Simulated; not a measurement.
## Band-structure calculation, with input and output: Ru

Ru (P6₃/mmc, 2 atoms in the cell), computed with DFT, PBEsol, all-electron LAPW, scalar-relativistic, no spin polarisation.

The structure derives from an entry of the Crystallography Open Database. Its volume is 0.98 times that of the source entry. It belongs to a series of runs on one base structure; here: volume scaled by 0.98. Figures and captions count atoms from 1; the log counts them from 0 in places.

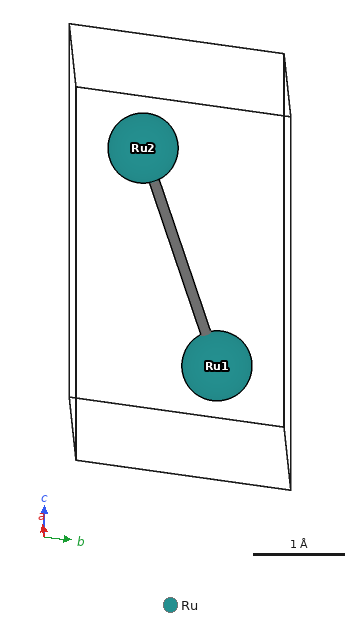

The input geometry (ball-and-stick view of the cell of the calculation, seen at an oblique angle; atoms are numbered from 1 in the order of the input).

Input file:
```yaml
crystal:
  lattice:
    - [2.68763906, 0.0, 0.0]
    - [-1.34381953, 2.3275637022, 0.0]
    - [0.0, 0.0, 4.2531615502]
  atoms:
    - { symbol: Ru, position: [0.3333333333, 0.6666666667, 0.25] }
    - { symbol: Ru, position: [0.6666666667, 0.3333333333, 0.75] }
kpoints:
  mp_grid: { grid: [14, 14, 8] }
  band_path:
    path:
      - [0.0, 0.0, 0.0]
      - [0.5, 0.0, 0.0]
      - [0.3333333333, 0.3333333333, 0.0]
      - [0.0, 0.0, 0.0]
      - [0.0, 0.0, 0.5]
      - [0.5, 0.0, 0.5]
      - [0.3333333333, 0.3333333333, 0.5]
      - [0.0, 0.0, 0.5]
      - [0.5, 0.0, 0.5]
    npoints: 5
scf:
  occupations: { method: fermi_dirac, width: 0.03 }
hamiltonian:
  xc: pbesol
  pseudopotentials: { kind: all_electron, lapw: { basis_error: 0.0005 } }
output:
  forces: true
  stress: true
  eigenvalues: true
```

Machine: 1 thread of Intel Xeon (Sapphire Rapids), 64 GiB of memory available, shared host.

Launch command:
```bash
dft run input.yaml --threads 1 --pin off --max-ram 3072MiB --backend cpu --events-out ev --progress --plain --runs-dir out
```

The program's output:
```
LAPW: plane waves up to 8.955 Å⁻¹, error target 5.0e-4 eV per atom; small_component_spin mean_spin; Ru in spheres of 1.316 Å, 32 of its electrons in bands, Dirac shells [] (how accurate: hamiltonian.pseudopotentials.lapw.basis_error, Limitations)
Engine: dft, x86_64-unknown-linux-gnu
Pseudopotentials: kind: all_electron
Pseudopotential: Ru, LAPW, valence charge 32, lapw/all_electron/scalar/gaussian/Ru, Koelling and Harmon's equation, gaussian nucleus
Functional definition: PBEsol
  exchange = pbesol_x
  correlation = pbesol_c
Crystal: 2 atoms, lattice volume = 26.606 Å³
Basis set: ecut = 305.56023144992173 eV, 313 PW (Γ), exchange–correlation at level 2
Bands: 39, of which v1, the nominal top of the filled ones, is band 32 counted from 1 (31 counted from 0)
Symmetry: 24 space group operations
Space group: P63/mmc (ITA 194), of the structure as read, at distance tolerance 3.0e-5 Å
k-points: 120 of 1568
Non-local potential: Ru, projectors of the file, none
Initial density: superposition of atomic densities (chi_scale 0.1, normalization cell)
Initial wavefunctions: plane waves of lowest kinetic energy (no species holds an atomic orbital)
Functional: x = pbesol(κ = 0.804, μ = 0.12345679012345678), c = pbesol(β = 0.046)
iter 1 solved again at ethr=5.38e-4 eV; its pass at ethr=1.00e-1 eV (dr2=3.44e-1 eV) is discarded
SCF iter   1: F=—  HF=-246467.370260 eV  |F-HF|=—  |Δ(HF+E_count)|=         —  Δρ=5.17e-2  dr2=3.45e-1  ethr=5.38e-4  ⟨swp⟩=2.5  Hψ=28782  notcnv=0
preconditioner: auto → Kerker (q_TF=auto, 3.158 Å⁻¹)  [metal: Δε(μ)=0.009 eV  Ē_g=10.678 eV  σ=0.030 eV  W_gap=0.07  n_scr=22 (ndim 8)  ℏωp=28.8 eV  f_vac=0.000  D(μ)=2.17/eV (n_scr^D=22)]
iter 2 solved again at ethr=4.30e-5 eV; its pass at ethr=5.38e-4 eV (dr2=2.75e-2 eV) is discarded
SCF iter   2: F=—  HF=-246466.084234 eV  |F-HF|=—  |Δ(HF+E_count)|=    1.29e0  Δρ=1.23e-2  dr2=2.75e-2  ethr=4.30e-5  ⟨swp⟩=2.0  Hψ=24354  notcnv=0
SCF iter   3: F=—  HF=-246466.040935 eV  |F-HF|=—  |Δ(HF+E_count)|=   4.33e-2  Δρ=1.13e-2  dr2=2.37e-2  ethr=4.30e-5  ⟨swp⟩=2.0  Hψ=13858  notcnv=0
SCF iter   4: F=—  HF=-246466.035244 eV  |F-HF|=—  |Δ(HF+E_count)|=   5.69e-3  Δρ=5.10e-3  dr2=5.97e-3  ethr=3.71e-5  ⟨swp⟩=2.0  Hψ=12293  notcnv=0
SCF iter   5: F=—  HF=-246466.035053 eV  |F-HF|=—  |Δ(HF+E_count)|=   1.90e-4  Δρ=1.38e-3  dr2=5.09e-4  ethr=9.32e-6  ⟨swp⟩=2.0  Hψ=13569  notcnv=0
SCF iter   6: F=—  HF=-246466.035068 eV  |F-HF|=—  |Δ(HF+E_count)|=   1.48e-5  Δρ=2.46e-4  dr2=1.38e-5  ethr=7.95e-7  ⟨swp⟩=2.0  Hψ=13592  notcnv=0
SCF iter   7: F=—  HF=-246466.035064 eV  |F-HF|=—  |Δ(HF+E_count)|=   3.91e-6  Δρ=4.42e-5  dr2=5.07e-7  ethr=2.16e-8  ⟨swp⟩=2.0  Hψ=13592  notcnv=0
SCF iter   8: F=-246466.035064 eV  HF=-246466.035064 eV  |F-HF|=6.15e-8  |Δ(HF+E_count)|=   2.76e-7  Δρ=1.34e-5  dr2=4.96e-8  ethr=7.92e-10  ⟨swp⟩=2.0  Hψ=13592  notcnv=0
SCF 1 converged in 8 iterations: F = -246466.035064 eV  dr2 = 4.96e-8
NSCF: frozen V_eff on 41 k-points
SCF converged after 8 iterations
Free energy (F): -246466.035064 eV
Harris-Foulkes:  -246466.035064 eV  (|F-HF|=6.15e-8)
Internal energy: -246466.028381 eV  (E = F + TS)
E sigma→0 (E₀):  -246466.031723 eV
Entropy (-TS):   -0.006683 eV (-3.341 meV/atom)
Fermi energy:    26.245052 eV
--- Per-component energies (eV) ---
  E_band       = -9897.223191
  E_kinetic    = 256274.237277
  E_xc         = -7157.236662
  E_electrostatic = -495583.028997  (all electrons and nuclei)
  E_smearing   = -0.006683  (= −TS)
  E_closure    = 0.000000  (closes the sum)
  E_atoms      = -246445.692274  (free atoms, spherical and without spin; not in F)
  Σ components = -246466.035064   (vs F -246466.035064, Δ=0.00e0)
  Basis errors (estimates in eV, not in F): energy 1.1e-4 per atom: plane waves 9.7e-5 (5.0e-5 summed), levels above the bands 1.3e-175, relativity 2.4e-8, radial functions 1.1e-5, core shells 6.0e-8; eigenvalues (radial functions only) 4.0e-7; not estimated: angular momenta, meshes, grids; target (lapw.basis_error) 5.0e-4; muffin-tin radii Ru 1.316 Å
--- Forces (eV/Å), atoms counted from 1 ---
  atom   1  Ru     0.00000000    -0.00000000     0.00000000
  atom   2  Ru     0.00000000    -0.00000000     0.00000000
  max |Σ_I F_I| component: 6.48e-17 eV/Å
--- Stress (GPa, compression-positive) ---
        1.052988       0.000000      -0.000000
       -0.000000       1.052988      -0.000000
       -0.000000      -0.000000      -0.723602
  P = ⅓ Tr σ = 0.4608 GPa (4.608 kbar)
--- Band table (eV; the first three rows and the last of 120) ---
  k-point 0: bands = ["-417.2130", "-417.2130", "-417.1987", "-417.1987", "-417.1987", "-417.1987", "-243.5634", "-243.5634", "-243.5542", "-243.5542", "-243.5542", "-243.5542", "-243.5471", "-243.5471", "-243.5471", "-243.5471", "-46.8380", "-46.6138", "-17.3934", "-16.3808", "-16.3808", "-16.1981", "-16.1981", "-16.1588", "18.0781", "19.8549", "23.5722", "23.5722", "23.7515", "24.2819", "24.2819", "24.8249", "24.8249", "27.4916", "27.4916", "27.5101", "36.7750", "41.0030", "43.4697"]
  k-point 1: bands = ["-417.2130", "-417.2130", "-417.1987", "-417.1987", "-417.1987", "-417.1987", "-243.5634", "-243.5634", "-243.5542", "-243.5542", "-243.5542", "-243.5542", "-243.5471", "-243.5471", "-243.5471", "-243.5471", "-46.8296", "-46.6225", "-17.3486", "-16.3739", "-16.3739", "-16.2082", "-16.2051", "-16.2051", "18.2568", "19.9151", "23.4700", "23.4700", "23.6617", "24.1756", "24.1756", "25.0699", "25.0699", "26.9337", "27.5024", "27.5024", "37.5300", "40.6526", "43.6874"]
  k-point 2: bands = ["-417.2130", "-417.2130", "-417.1987", "-417.1987", "-417.1987", "-417.1987", "-243.5634", "-243.5634", "-243.5542", "-243.5542", "-243.5542", "-243.5542", "-243.5471", "-243.5471", "-243.5471", "-243.5471", "-46.8057", "-46.6472", "-17.2202", "-16.3543", "-16.3543", "-16.3478", "-16.2251", "-16.2251", "18.7583", "20.0650", "23.3288", "23.3288", "23.4414", "23.9182", "23.9182", "25.6171", "25.6171", "25.6486", "27.4644", "27.4644", "39.3291", "40.2519", "42.7015"]
  k-point 119: bands = ["-417.2130", "-417.2130", "-417.1987", "-417.1987", "-417.1987", "-417.1987", "-243.5634", "-243.5634", "-243.5542", "-243.5542", "-243.5542", "-243.5542", "-243.5471", "-243.5471", "-243.5471", "-243.5471", "-46.5965", "-46.5965", "-17.1417", "-17.1417", "-16.8278", "-16.8278", "-16.3703", "-16.3703", "21.2707", "21.2707", "22.0982", "22.0982", "23.4454", "23.4454", "25.0833", "25.0833", "27.5721", "27.5721", "34.3830", "34.3830", "37.3134", "37.3134", "38.2344"]
```

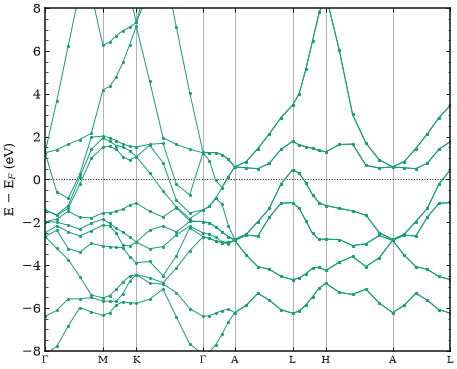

Band structure along Γ–M–K–Γ–A–L–H–A–L, with energies from the Fermi level. Bands cross the Fermi level: a metal at this level of theory.

Key numbers:

- outcome: converged
- space group (tolerance 0.01 Å): P6₃/mmc (194)
- electrons in bands (core shells apart): 64
- free energy: −246466.0351 eV
- Fermi energy: 26.245 eV
- pressure: 0.46 GPa
- electronic character: metal
- largest force (length of the vector): under 0.001 eV/Å
- wall time: 48 s
- peak memory: 0.57 GiB
